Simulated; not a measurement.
# Calculations on NbAs2

**1. Relaxation**

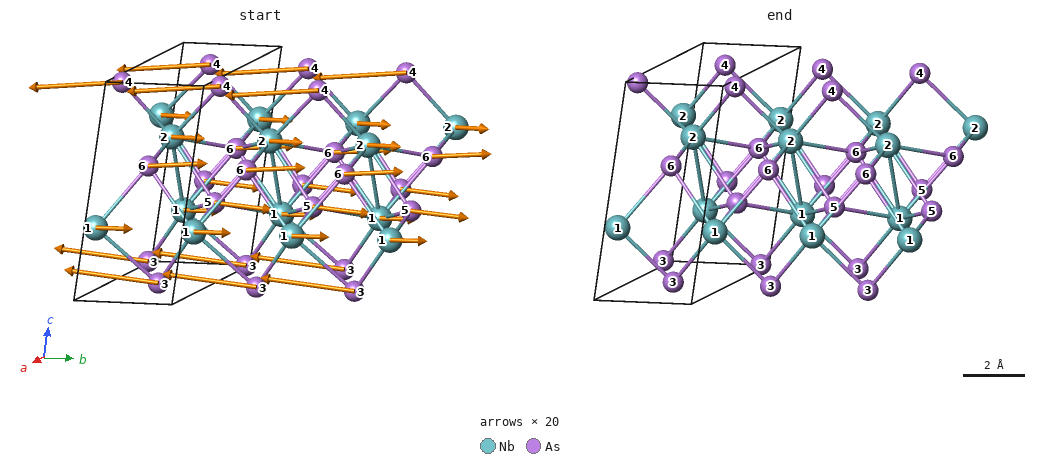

The structure of solid NbAs$_{2}$ (set up in C2) (coarse preliminary run) before (left) and after (right) a relaxation, at one scale. The orange arrows give the displacements (the part carried along by the change of the cell is left out), magnified 20 times.

Style: ball-and-stick. Shown: the conventional cell (2 times the calculation's cell), repeated 1 × 3 × 1 with one cell outlined, slightly off an axis. Lengths and directions refer to the drawn axes.

Level of theory: DFT PBEsol, scalar-relativistic, plane waves, PAW.

Input file:
```yaml
crystal:
  lattice:
    - [4.6785, -1.69115, 0.0]
    - [4.6785, 1.69115, 0.0]
    - [-3.83223, 0.0, 6.78449]
  atoms:
    - { symbol: Nb, position: [0.8444, 0.8444, 0.3044] }
    - { symbol: Nb, position: [0.1556, 0.1556, 0.6956] }
    - { symbol: As, position: [0.0729, 0.2069, 0.0257] }
    - { symbol: As, position: [0.7931, 0.9271, 0.9743] }
    - { symbol: As, position: [0.6068, 0.5828, 0.3928] }
    - { symbol: As, position: [0.4172, 0.3932, 0.6072] }
basis:
  ecutwfc: 420
kpoints:
  mp_grid: { grid: [6, 6, 4] }
hamiltonian:
  xc: pbesol
scf:
  occupations: { method: gaussian, width: 0.1 }
output:
  forces: true
  stress: true
  eigenvalues: true
relax:
  adjacent_minimum: "off"
  f_tol: 0.05
  max_steps: 80
  cell: { stress_tol: 0.5 }
```

Command:
```bash
dft run input.yaml --threads 1 --pin off --max-ram 2560MiB --backend cpu --events-out ev --progress --plain --runs-dir out
```

What changed between the two?

Answer. The largest moves relative to the cell, 0.16 Å, are those of As3 and As4. As4 goes along −b. Largest moves by element: As 0.16 Å, Nb 0.06 Å. The volume changes by −1.1 %, with a 9.357 → 9.337 Å (−0.2 %), b 3.382 → 3.357 Å (−0.8 %), c 7.792 → 7.774 Å (−0.2 %). Some distances before and after: Nb1–As3 2.823 → 2.649 Å, Nb1–As3 (another image) 2.537 → 2.647 Å, Nb1–As6 2.751 → 2.720 Å, Nb1–As5 2.716 → 2.690 Å. Bond angles that change, for instance: Nb1–As4–Nb2 110.3° → 115.5°, Nb1–As4–Nb2 120.0° → 115.5°. The space group (tolerance 0.01 Å) goes from C2 (No. 5) to C2/m (No. 12). After 4 accepted moves (5 points after the start) the energy has fallen by 42.7 meV per atom. The largest force component goes from 1 to 0.028 eV/Å. Pressure: −0.33 GPa at the start and 0.07 GPa at the end. The SCF was repeated once at an unchanged geometry on a basis and grid sized afresh for the cell, which shifted the energy by less than 0.05 meV per atom at most.

**2. Relaxation**

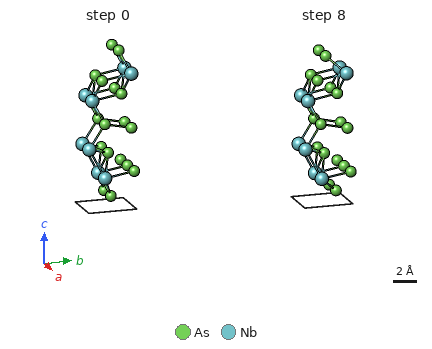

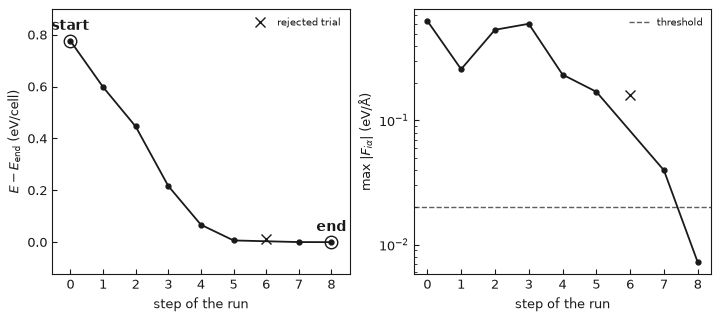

First and last geometry of a relaxation of a slab of composition NbAs2 (cut from the C2/m phase), with the history of the run. A ball-and-stick model of the 2 × 1 repeat of the cell, outlined in the plane, without the vacuum, seen slightly off an axis.

Case: (0 0 1) slab, atoms relaxed. The slab is the (0 0 1) face of NbAs2.

Level of theory: DFT PBEsol, scalar-relativistic, plane waves, PAW. Settings: plane-wave cutoff 420 eV; k-point mesh 11 × 8 × 1; occupations gaussian; smearing width 0.1 eV; no spin polarisation; dipole correction; atoms relaxed in a fixed cell; force threshold 0.02 eV/Å; at most 60 steps.

Q: What do the curves and the structures tell?

A: It converged. The largest moves relative to the layer's centre, 0.96 Å, are those of As atoms. By element the largest moves are As 0.96 Å, Nb 0.08 Å. The cell stays as it was. Near-neighbour distances that change, for instance: As–Nb 4.266 → 3.358 Å, As–As 3.492 → 2.763 Å, Nb–Nb 3.014 → 3.069 Å, As–Nb 2.719 → 2.753 Å. New near contacts form, among them: As–Nb (4.27 → 3.36 Å). The energy falls by 0.776 eV per cell of the calculation in 7 accepted moves (8 points after the start). The largest force component goes from 0.63 to 0.0072 eV/Å. The line search rejected the trial step at point 6 of the run, counted from 0.

```
step  E − E(0), meV/atom  largest force component, eV/Å      note
   0                0.00                         0.6334          
   1              -14.82                         0.2584          
   2              -27.50                         0.5362          
   3              -46.63                         0.5995          
   4              -59.08                         0.2340          
   5              -64.13                         0.1702          
   6              -63.75                         0.1591  rejected
   7              -64.66                         0.0397          
   8              -64.68                         0.0072
```

**3. A change**

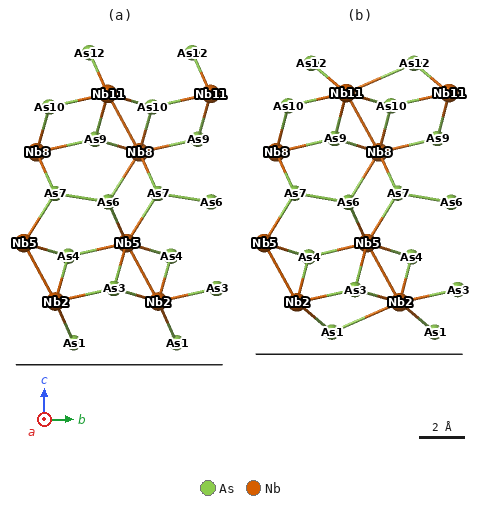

Left: a (0 0 1) slab of NbAs$_{2}$ as cut from the relaxed bulk. Right: the same structure after one change, at the same scale. The picture is a ball-and-stick view of the 2 × 2 repeat of the cell, outlined in the plane, without the vacuum, seen along the a axis.

All numbers below come from an electronic-structure code, DFT PBEsol, scalar-relativistic, plane waves, PAW. Settings: plane-wave cutoff 420 eV; occupations gaussian; smearing width 0.1 eV; no spin polarisation. The k-mesh is chosen for each cell (11×8×5, 11×8×1).

The atoms of the slab are relaxed at the bulk's in-plane cell.

How do the computed properties respond?

The surface energy (mean of the two faces) falls from 1.98 to 1.58 J/m². The top spacing, between the As and Nb planes, goes from 1.87 to 1.35 Å (−27.7 %), the bottom one (As to Nb) from 1.87 to 1.35 Å (−27.7 %). The cell stays as it was. The largest moves relative to the layer's centre, 0.96 Å, are those of As1 and As12. As1 goes at 60° to the normal (+c side). By element the largest moves are As 0.96 Å, Nb 0.08 Å. Near-neighbour distances before and after: As–Nb 4.266 → 3.358 Å, Nb–Nb 3.014 → 3.069 Å, As–Nb 2.719 → 2.700 to 2.753 Å, As–Nb 2.651 → 2.641 to 2.682 Å. New contacts form: As1–Nb2 (4.27 → 3.36 Å), Nb11–As12 (4.27 → 3.36 Å).

Wall time of the runs, where recorded: PBEsol cell relaxation (6 atoms), 65 s; PBEsol single point (2 runs, 6 to 12 atoms), 49 s to 4.9 min each; PBEsol relaxation (12 atoms), 40 min. They ran on one thread of various AMD EPYC and Intel Xeon processors. The times give a sense of scale, and aren't a controlled comparison. The hosts were shared with other jobs. The program was a development build.
